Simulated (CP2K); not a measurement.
## Geometry relaxation, with input and output: ZnSe (part 1 of 4)

The run: geometry relaxation of ZnSe (F-43m, 2 atoms in the cell). Method and program: DFT, PBE, Gaussian and plane waves, basis SZV-MOLOPT-SR-GTH, GTH potentials (CP2K 2026.2).

The structure derives from an entry of the Crystallography Open Database. The geometry comes from this level: r2SCAN.

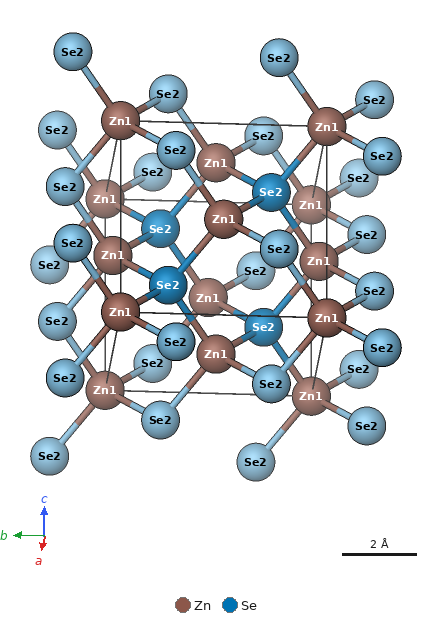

Fig. 1: The structure as given in the input (ball-and-stick view of the cell 4 times as large as that of the calculation, set on its symmetry axes, seen at an oblique angle; neighbours outside the cell are drawn fainter; atoms are numbered from 1 in the order of the input). Near neighbours in the crystal (not all of them lie inside the picture): Zn has 4 Se at 2.45 Å; Se has 4 Zn at 2.45 Å.

### Input
```
&GLOBAL
 PROJECT run
 RUN_TYPE CELL_OPT
 PRINT_LEVEL LOW
&END GLOBAL
&MOTION
 &CELL_OPT
  OPTIMIZER BFGS
  KEEP_SPACE_GROUP T
  KEEP_SYMMETRY F
  EXTERNAL_PRESSURE [bar] 0.0
  PRESSURE_TOLERANCE [bar] 300
  MAX_FORCE 3e-4
  MAX_ITER 30
 &END CELL_OPT
 &PRINT
  &CELL
  &END CELL
  &FORCES
  &END FORCES
  &STRESS
  &END STRESS
 &END PRINT
&END MOTION
&FORCE_EVAL
 METHOD QS
 STRESS_TENSOR ANALYTICAL
 &DFT
  BASIS_SET_FILE_NAME BASIS_MOLOPT
  POTENTIAL_FILE_NAME GTH_POTENTIALS
  &QS
   EXTRAPOLATION USE_GUESS
  &END QS
  &MGRID
   CUTOFF 400
   REL_CUTOFF 50
  &END MGRID
  &XC
   &XC_FUNCTIONAL PBE
   &END XC_FUNCTIONAL
  &END XC
  &KPOINTS
   SCHEME MONKHORST-PACK 5 5 5
   SYMMETRY F
   FULL_GRID F
  &END KPOINTS
  &SCF
   ADDED_MOS 8
   EPS_SCF 1e-6
   MAX_SCF 80
   &DIAGONALIZATION
   &END DIAGONALIZATION
   &MIXING
    METHOD BROYDEN_MIXING
    ALPHA 0.3
   &END MIXING
   &SMEAR
    METHOD FERMI_DIRAC
    ELECTRONIC_TEMPERATURE [K] 232
   &END SMEAR
   &PRINT
    &ITERATION_INFO
    &END ITERATION_INFO
   &END PRINT
  &END SCF
 &END DFT
 &SUBSYS
  &CELL
   A 4.00565339 0.00000000 0.00000000
   B 2.00282670 3.46899760 0.00000000
   C 2.00282670 1.15633253 3.27060230
  &END CELL
  &COORD
   SCALED
   Zn -0.00000000 0.00000000 0.00000000
   Se 0.25000000 0.25000000 0.25000000
  &END COORD
  &KIND Zn
   BASIS_SET SZV-MOLOPT-SR-GTH
   POTENTIAL GTH-PBE
  &END KIND
  &KIND Se
   BASIS_SET SZV-MOLOPT-SR-GTH
   POTENTIAL GTH-PBE
  &END KIND
 &END SUBSYS
 &PRINT
  &STRESS_TENSOR
  &END STRESS_TENSOR
  &FORCES
  &END FORCES
 &END PRINT
&END FORCE_EVAL
```

Machine: 2 threads of Arm Neoverse N1, 98 GiB of memory available, shared host.

Launched with:
```bash
cp2k.psmp -i run.inp
```

### The program's output
```
CP2K| version string:                                       CP2K version 2026.2
 CP2K|            -lib tblite libvori libbqb
 CP2K| Input file name                                                   run.inp

 GLOBAL| Force Environment number                                              1
 GLOBAL| Cholesky decomposition library                                ScaLAPACK
 GLOBAL| Direct generalized diagonalization requested                          F
 GLOBAL| Matrix multiplication library                                 ScaLAPACK

 GENERATE|  Preliminary Number of Bonds generated:                             0
 GENERATE|  Achieved consistency in connectivity generation.

 *******************************************************************************
 *******************************************************************************
 **                                                                           **
 **     #####                         ##              ##                      **
 **    ##   ##            ##          ##              ##                      **
 **   ##     ##                       ##            ######                    **
 **   ##     ##  ##   ##  ##   #####  ##  ##   ####   ##    #####    #####    **
 **   ##     ##  ##   ##  ##  ##      ## ##   ##      ##   ##   ##  ##   ##   **
 **   ##  ## ##  ##   ##  ##  ##      ####     ###    ##   ######   ######    **
 **    ##  ###   ##   ##  ##  ##      ## ##      ##   ##   ##       ##        **
 **     #######   #####   ##   #####  ##  ##  ####    ##    #####   ##        **
 **           ##                                                    ##        **
 **                                                                           **
 **                                                ... make the atoms dance   **
 **                                                                           **
 **                      J. Chem. Phys. 152, 194103 (2020)                    **
 **                                                                           **
 *******************************************************************************

 *** available. The full set of unoccupied MOs will be used. Use           ***
 *** 'ADDED_MOS -1' to always use all available MOs and to get rid of this ***
 *** warning.                                                              ***

 TOTAL NUMBERS AND MAXIMUM NUMBERS

  Total number of            - Atomic kinds:                                   2
                             - Atoms:                                          2
                             - Shell sets:                                     2
                             - Shells:                                         5
                             - Primitive Cartesian functions:                 10
                             - Cartesian basis functions:                     14
                             - Spherical basis functions:                     13

  Maximum angular momentum of the orbital basis functions:                     2

 SCF PARAMETERS         Density guess:                                    ATOMIC
                        --------------------------------------------------------
                        max_scf:                                              80
                        max_scf_history:                                       0
                        max_diis:                                              4
                        --------------------------------------------------------
                        eps_scf:                                        1.00E-06
                        eps_scf_history:                                0.00E+00
                        eps_diis:                                       1.00E-01
                        eps_eigval:                                     1.00E-05
                        --------------------------------------------------------
                        level_shift [a.u.]:                             0.000000
                        added MOs                                         4    0
                        --------------------------------------------------------
                        Mixing method:                            BROYDEN_MIXING
                                                charge density mixing in g-space
                        --------------------------------------------------------
                        Smear method:                                FERMI_DIRAC
                        Electronic temperature [K]:                        232.0
                        Electronic temperature [a.u.]:                  7.35E-04
                        Accuracy threshold:                             1.00E-10
                        --------------------------------------------------------
                        No outer SCF

 CELL_OPT| Pressure tolerance [bar]:                                       300.0
 CELL_OPT| Keep volume of cell:                                               NO
 CELL_OPT| Keep angles between the cell vectors:                              NO
 CELL_OPT| Keep cell symmetry:                                                NO
 CELL_OPT| Constraint:                                                      NONE

 BFGS| Use rational function optimization for step estimation:                NO
 BFGS| Use model Hessian for initial guess:                                   NO
 BFGS| Restart Hessian:                                                       NO
 BFGS| Trust radius:                                                       0.472

 -------------------------------------------------------------------------------
 ----                   SPACE GROUP SYMMETRY INFORMATION                    ----
 -------------------------------------------------------------------------------
 SPGR| SPACE GROUP NUMBER:                                                   216
 SPGR| INTERNATIONAL SYMBOL:                                               F-43m
 SPGR| POINT GROUP SYMBOL:                                                  -43m
 SPGR| SCHOENFLIES SYMBOL:                                                  Td^2
 SPGR| NUMBER OF SYMMETRY OPERATIONS:                                         24
 SPGR| NUMBER OF UNIQUE ROTATIONS:                                            24
 SPGR| NUMBER OF REDUCED SYMMETRY OPERATIONS:                                 24
 SPGR| NUMBER OF PARTICLES AND SYMMETRIZED PARTICLES:                  2       2
 SPGR| NUMBER OF ATOMS AND SYMMETRIZED ATOMS:                          2       2
 SPGR| NUMBER OF SHELLS AND SYMMETRIZED SHELLS:                        0       0

 *******************************************************************************
 ***                     STARTING   CELL   OPTIMIZATION                      ***
 ***                                   BFGS                                  ***
 *******************************************************************************

 CELL| Volume [angstrom^3]:                                            45.446988
 CELL| Vector a [angstrom]:       4.006     0.000     0.000   |a| =     4.005653
 CELL| Vector b [angstrom]:       2.003     3.469     0.000   |b| =     4.005653
 CELL| Vector c [angstrom]:       2.003     1.156     3.271   |c| =     4.005653
 CELL| Angle (b,c), alpha [degree]:                                    60.000000
 CELL| Angle (a,c), beta  [degree]:                                    60.000000
 CELL| Angle (a,b), gamma [degree]:                                    60.000000
 CELL| Numerically orthorhombic:                                              NO
 CELL| Periodicity                                                           XYZ

 Extrapolation method: initial_guess

 Number of electrons:                                                         18
 Number of occupied orbitals:                                                  9
 Number of molecular orbitals:                                                13

 Number of orbital functions:                                                 13
 Number of independent orbital functions:                                     13

 SCF WAVEFUNCTION OPTIMIZATION

  ------------------------------------------------------------------------------
     1 NoMix/Diag. 0.30E+00    0.3     1.58899159       -70.0252819972 -7.00E+01
     2 Broy./Diag. 0.30E+00    0.5     0.04247874       -70.0289262864 -3.64E-03
     3 Broy./Diag. 0.30E+00    0.5     0.05891301       -70.0211086206  7.82E-03
     4 Broy./Diag. 0.30E+00    0.5     0.00535262       -70.0045983778  1.65E-02
     5 Broy./Diag. 0.30E+00    0.5     0.00121911       -69.9882537863  1.63E-02
     6 Broy./Diag. 0.30E+00    0.5     0.00014190       -69.9890913164 -8.38E-04
     7 Broy./Diag. 0.30E+00    0.5     0.00001970       -69.9890948144 -3.50E-06
     8 Broy./Diag. 0.30E+00    0.5     0.00000842       -69.9890506508  4.42E-05
     9 Broy./Diag. 0.30E+00    0.5     0.00000004       -69.9890374512  1.32E-05

  *** SCF run converged in     9 steps ***

  Electronic density on regular grids:        -17.9999999243        0.0000000757
  Core density on regular grids:               17.9999999977       -0.0000000023
  Total charge density on r-space grids:        0.0000000734
  Total charge density g-space grids:           0.0000000734

  Overlap energy of the core charge distribution:               0.00000000809049
  Self energy of the core charge distribution:                -99.56286768489818
  Core Hamiltonian energy:                                     30.19107359134522
  Hartree energy:                                              10.54222729736660
  Exchange-correlation energy:                                -11.15947066307278
  Electronic entropic energy:                                  -0.00000000000000
  Fermi energy:                                                 0.15112543266734

  Total energy:                                               -69.98903745116866
  Total energy (extrapolated to T->0):                        -69.98903745116866

 ENERGY| Total FORCE_EVAL ( QS ) energy [hartree]            -69.989042205388969

 FORCES| Atomic forces [hartree/bohr]
 FORCES|   Atom     x               y               z               |f|
 FORCES|      1 -8.79908182E-06 -4.92173152E-06 -3.44592442E-06   1.06546552E-05
 FORCES|      2  1.36249582E-05  7.70795763E-06  5.41609083E-06   1.65646049E-05
 FORCES| Sum     4.82587637E-06  2.78622611E-06  1.97016641E-06
 FORCES| Total atomic force                                       5.91047327E-06

 STRESS| Analytical stress tensor [bar]
 STRESS|                        x                   y                   z
 STRESS|      x        6.12010307015E+04   9.57480692779E+01   6.77041003017E+01
 STRESS|      y        9.57480692779E+01   6.10915537212E+04   3.81729196665E+01
 STRESS|      z        6.77041003017E+01   3.81729196665E+01   6.10625594349E+04
 STRESS| 1/3 Trace                                             6.11183812859E+04
 STRESS| Determinant                                           2.28303802173E+14

 STRESS| Eigenvectors and eigenvalues of the analytical stress tensor [bar]
 STRESS|                        1                   2                   3
 STRESS| Eigenvalues   6.10346584081E+04   6.10366104832E+04   6.12838749663E+04
 STRESS|      x          -0.517462165603     -0.255268670325      0.816744031579
 STRESS|      y           0.345619724957      0.810801847308      0.472384769148
 STRESS|      z           0.782802601484     -0.526724093195      0.331333392155

 SPGR STRESS| Symmetrized stress tensor [GPa]
 SPGR STRESS|                        x                   y                   z
 SPGR STRESS|      x        6.11183811877E+00   8.80922783179E-09   6.22906477302E-09
 SPGR STRESS|      y        8.80922781774E-09   6.11183813817E+00  -6.22906450469E-09
 SPGR STRESS|      z        6.22906474941E-09  -6.22906450469E-09   6.11183812880E+00
 SPGR STRESS| 1/3 Trace                                             6.11183812858E+00
 SPGR STRESS| Determinant                                           2.28305056538E+02

 SPGR STRESS| Eigenvectors and eigenvalues of the symmetrized stress tensor [GPa]
 SPGR STRESS|                        1                   2                   3
 SPGR STRESS| Eigenvalues   6.11183811152E+00   6.11183813154E+00   6.11183814268E+00
 SPGR STRESS|      x           0.822142183803      0.505526947771      0.261772295495
 SPGR STRESS|      y          -0.372422321065      0.129828307041      0.918937552537
 SPGR STRESS|      z          -0.430562242172      0.852987172100     -0.295006847120

 OPT| **************************************************************************
 OPT| Step number                                                              0
 OPT| Optimization method                                                   BFGS
 OPT| Total energy [hartree]                                      -69.9890422054
 OPT| Internal pressure [bar]                                   61118.3812858086
 OPT| Used time [s]                                                        5.367
 OPT| **************************************************************************
 OPT| Estimated peak process memory [MiB]                                    235

 --------------------------
 OPTIMIZATION STEP:      1
 --------------------------
```

The PBE relaxation behind this (2 atoms in its input) took 36 s on 2 threads of Arm Neoverse N1. The machine was shared, so the time is rough.
